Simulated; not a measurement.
# Ag₂O: what the electrons do

Space group P-3m1. The cell comes from a database of computed structures, not from a measurement.

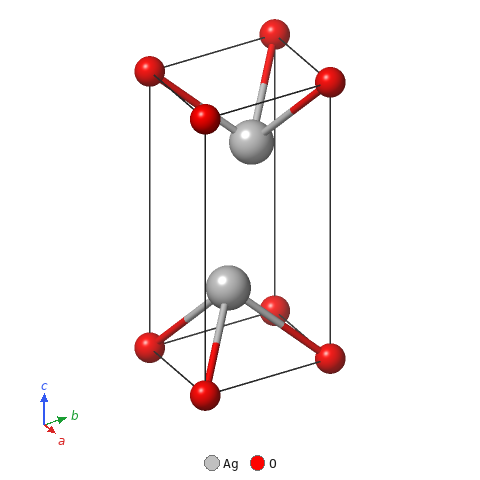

The conventional cell.

Input

```
crystal:
  lattice:
    - [3.2154680117, 0.0, 0.0]
    - [-1.6077340058, 2.7846769832, 0.0]
    - [0.0, 0.0, 4.988547]
  atoms:
    - { symbol: Ag, position: [0.66666667, 0.33333333, 0.287379] }
    - { symbol: Ag, position: [0.33333333, 0.66666667, 0.712621] }
    - { symbol: O, position: [0.0, 0.0, 0.0] }
basis:
  ecutwfc: 420
  fft_grid_basis: typed
kpoints:
  mp_grid: { grid: [12, 12, 6] }
hamiltonian:
  xc: pbe
scf:
  occupations: { method: gaussian, width: 0.05 }
output:
  forces: true
  stress: true
  eigenvalues: true
  bader: true
  write_density: true
  volumetric_format: npy
  elf: true
```

Run with:

```sh
dft run input.yaml --threads 1 --pin off --max-ram 2560MiB --backend cpu --events-out ev --progress --plain --runs-dir out
```

The picture shows the conventional cell (a = 3.22 Å, b = 3.22 Å, c = 4.99 Å, α = 90.00°, β = 90.00°, γ = 120.00°).

All numbers below come from DFT PBE, scalar-relativistic, plane waves, PAW.

Core electrons are frozen (PAW), so the maps are meaningful between the atoms, not at the nuclei.

### 1. Bonding charge

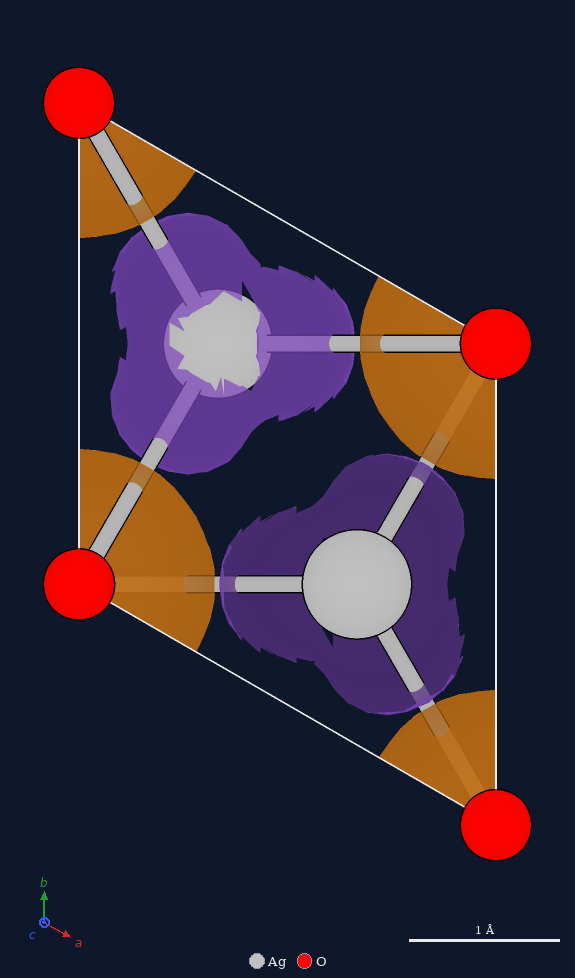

Density of the crystal less the sum of free-atom densities: orange surfaces at +0.06 and purple ones at −0.06 e/Å³, in the conventional cell seen along the c axis (the regions close to the nuclei are left out). Cores are masked to 0.9 Å (Ag) and 0.6 Å (O).

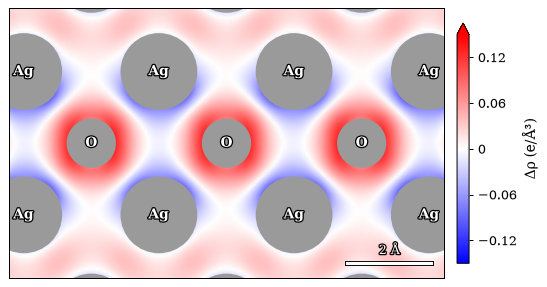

The same field as a map on the (101) plane of the conventional cell, with grey discs over the atomic cores.

**Where does charge go when the atoms form this crystal?**

Ag–O (2.35 Å): Δρ is about zero at the midpoint, so little or no bond charge builds up halfway. Ag–Ag (2.82 Å): Δρ is +0.04 e/Å³ at the midpoint. Over the whole cell, outside the masked cores, the largest gain lies at the edge of the masked core of O, and the largest loss lies at the edge of the masked core of Ag. The rearranged charge, half the integral of |Δρ|, is about 0.19 e an atom. Bader charges: Ag +0.46 and O −0.92 e.

### 2. Moving an atom

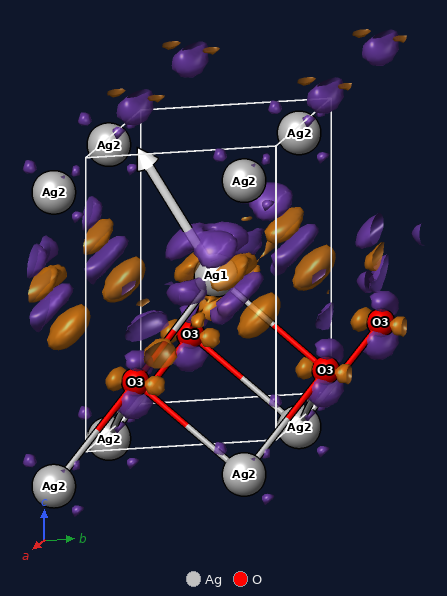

Ag1 was moved by 0.05 Å along [0 −1 1] in the axes of the cell drawn (arrow, not to scale). Change of the density less the rigid motion of the neutral atom's own density: orange surfaces at +0.006 and purple ones at −0.006 e/Å³, in the cell of the calculation (origin moved) seen slightly off an axis.

**How do the electrons respond beyond following the atom?**

About 0.03 e is rearranged in the cell. Outside the cores the largest gain lies at the edge of the masked core of Ag, and the largest loss lies there too, on other sides.

**What restoring force does the calculation give for this move?**

The force on it changes by 0.33 eV/Å along the move, against it: a stiffness of about 6.6 eV/Å² for this sublattice shift.

### 3. Change of volume

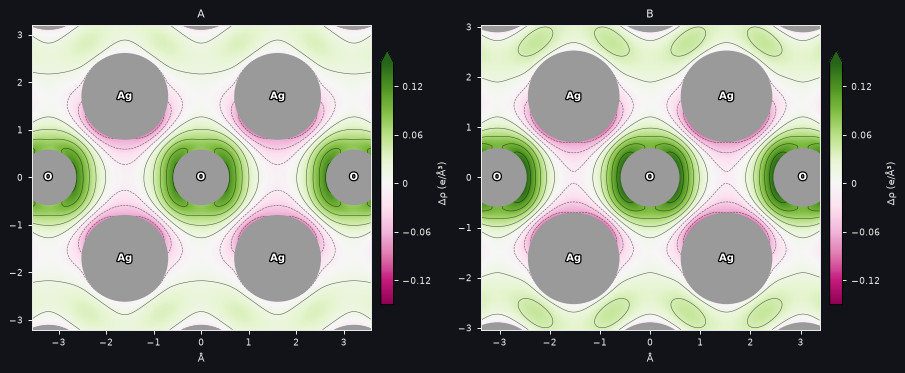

Ag₂O: deformation density on the (101) plane of the conventional cell at two volumes, with the same fractional coordinates and one colour scale. Grey discs cover the cores.

**How do the two volumes compare, and how does the bonding charge respond?**

A is the larger cell: B has 85 % of the volume of A. The pressure is −1 GPa in A and 24 GPa in B. Bader charges in A: Ag +0.46 and O −0.92 e; in B: Ag +0.48 and O −0.95 e. The rearranged charge is 0.19 e an atom in A and 0.20 e in B. The scaled cell isn't relaxed: forces reach 0.6 eV/Å.

### 4. Putting it together

Charge passes from Ag (Pauling electronegativity 1.93) to O (3.44), the direction that the scale predicts; the Bader charges fall short of whole formal charges, as they usually do. The two pressures give a mean stiffness −ΔP/Δln V of about 155 GPa over this range, with the atoms held at their fractional positions.

Run times: 17 s (base cell), 46 s (moved atom) and 18 s (scaled cell), on 1 thread of Arm Neoverse V2, with other jobs on the host.
